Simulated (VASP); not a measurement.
# Energy of CaB₂ along an even scaling of the cell

System: CaB₂ (P6/mmm, 3 atoms in the cell).
Method: Kohn-Sham DFT of a periodic cell, PBE, VASP PAW PBE potentials, recommended, no spin polarisation (VASP 6.6.1).

The 7 runs differ only in the geometry, by an even scaling of the cell at fixed fractional positions. The structure derives from a Materials Project entry.

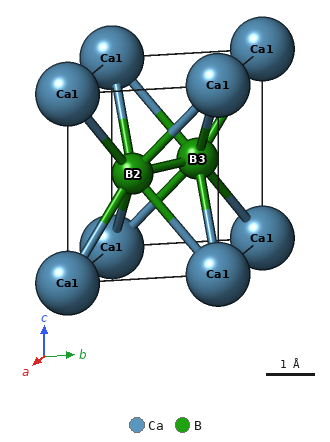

Figure 1. The structure of run 4 (ball-and-stick view of the cell of the calculation, seen slightly off an axis; atoms are numbered from 1 in the order of the input).

### INCAR of run 4
```
SYSTEM = CaB2
PREC = Accurate
ENCUT = 520
EDIFF = 1E-7
ISMEAR = -1
SIGMA = 0.05
LREAL = .False.
LASPH = .True.
NELM = 100
ALGO = Normal
ISIF = 2
LWAVE = .False.
LCHARG = .False.
GGA = PE
NBANDS = 15
```

### KPOINTS of run 4
```
regular mesh
0
Gamma
  9 9 7
  0 0 0
```

### POSCAR of run 4
```
CaB2
1.0
    3.2264302843      0.0000000000      0.0000000000
   -1.6132151421      2.7941705897      0.0000000000
    0.0000000000      0.0000000000      4.0673920000
Ca B
1 2
Direct
    0.0000000000      0.0000000000      0.0000000000
    0.6666666667      0.3333333333      0.5000000000
    0.3333333333      0.6666666667      0.5000000000
```

Command:
```bash
cat potpaw_PBE.64/Ca_sv/POTCAR potpaw_PBE.64/B/POTCAR > POTCAR
mpirun -np 1 vasp_std > vasp.out
```

Run 5 has the same physical settings and fractional positions; its lattice vectors (Å) are:
```
   3.247798    0.000000    0.000000
  -1.623899    2.812676    0.000000
   0.000000    0.000000    4.094329
```

### Results, with one run withheld

```tsv
run	volume per atom (Å³)	free energy per atom, from the lowest run given (meV)	pressure (GPa)
1	11.489	18.22	8.29
2	11.734	7.82	5.23
3	11.978	1.88	2.44
4	12.223	0.00	−0.09
5	12.467	?	?
6	12.712	6.98	−4.50
7	12.956	15.21	−6.41
```

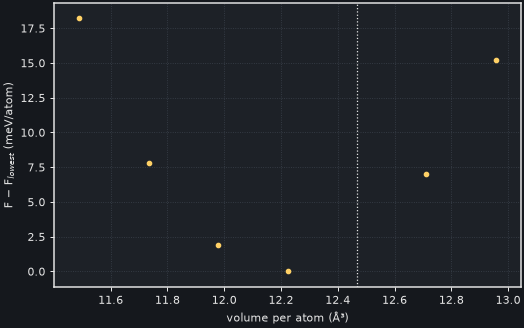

Figure 2. Free energy per atom of the runs given; the dotted line marks run 5.

Estimate the energy of run 5 from the others.

A cubic polynomial in V^(−2/3) (the Birch–Murnaghan form), fitted to the 6 runs given, misses them by at most 0.01 meV per atom. With x = V^(−2/3) − 0.18907 Å⁻², it reads F = 0.10032 + 349.66 x + 2.9162e+05 x² − 2.9979e+05 x³ (meV per atom). At run 5 it gives 1.80 meV per atom, and the run itself gives 1.81. The slope of the fit gives a pressure −dF/dV of −2.32 GPa there, and the run prints −2.40 GPa. The two needn't agree exactly: the fit is approximate, and the printed stress carries an error of its own. The fit has its minimum at 12.222 Å³ per atom, where V d²F/dV² gives 121 GPa. Cell shape and fractional positions are held, so this is the stiffness under even scaling; the relaxed bulk modulus wasn't computed.

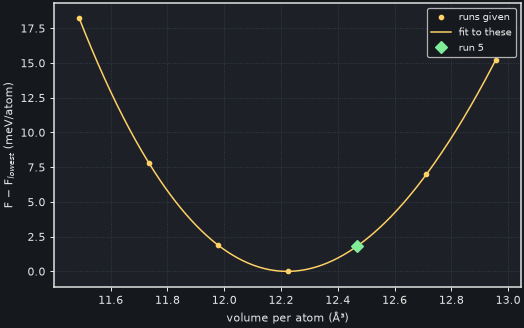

Figure 3. The fit and the withheld run.

### OSZICAR and lines of OUTCAR (run 5)
```
N       E                     dE             d eps       ncg     rms          rms(c)
DAV:   1     0.937573136812E+02    0.93757E+02   -0.77859E+03  1440   0.104E+03
DAV:   2    -0.133016573714E+02   -0.10706E+03   -0.10097E+03  1741   0.259E+02
DAV:   3    -0.165584817332E+02   -0.32568E+01   -0.32160E+01  2087   0.431E+01
DAV:   4    -0.167020054932E+02   -0.14352E+00   -0.14348E+00  1915   0.763E+00
DAV:   5    -0.167032103982E+02   -0.12049E-02   -0.12047E-02  2049   0.795E-01    0.549E+00
DAV:   6    -0.158067789250E+02    0.89643E+00   -0.88414E-01  1797   0.588E+00    0.249E+00
DAV:   7    -0.157416384132E+02    0.65141E-01   -0.26833E-01  2118   0.301E+00    0.869E-01
DAV:   8    -0.157413241406E+02    0.31427E-03   -0.50709E-02  1877   0.201E+00    0.247E-01
DAV:   9    -0.157387701652E+02    0.25540E-02   -0.78639E-03  1850   0.735E-01    0.726E-02
DAV:  10    -0.157389037171E+02   -0.13355E-03   -0.11688E-03  1925   0.234E-01    0.642E-02
DAV:  11    -0.157389005014E+02    0.32157E-05   -0.17418E-05  1921   0.325E-02    0.582E-02
DAV:  12    -0.157388674745E+02    0.33027E-04   -0.13672E-04  1825   0.102E-01    0.965E-03
DAV:  13    -0.157388688205E+02   -0.13459E-05   -0.13340E-05  1725   0.250E-02    0.916E-03
DAV:  14    -0.157388682256E+02    0.59484E-06   -0.59600E-07  1874   0.626E-03    0.598E-03
DAV:  15    -0.157388670520E+02    0.11737E-05   -0.14485E-06  1867   0.107E-02    0.291E-03
DAV:  16    -0.157388673158E+02   -0.26382E-06   -0.13458E-07  1192   0.394E-03    0.685E-04
DAV:  17    -0.157388673613E+02   -0.45528E-07   -0.14407E-08   790   0.113E-03
   1 F= -.15738867E+02 E0= -.15735038E+02  d E =-.765857E-02
[... from OUTCAR:]
  free energy    TOTEN  =       -15.73886736 eV
  energy without entropy =      -15.73120879  energy(sigma->0) =      -15.73503808
 E-fermi :   4.4956     XC(G=0): -10.7292     alpha+bet :-13.9339
  free  energy   TOTEN  =       -15.7388673613 eV
  energy  without entropy=      -15.7312087920  energy(sigma->0) =      -15.73503808
```

Wall times with 3 atoms in the input: PBE equation of state (6 runs), 14 to 16 s each; PBE single point, 16 s. They ran on one MPI rank of Intel Xeon Platinum 8488C (Sapphire Rapids). The times give a sense of scale, and aren't a controlled comparison. The hosts were shared with other jobs.
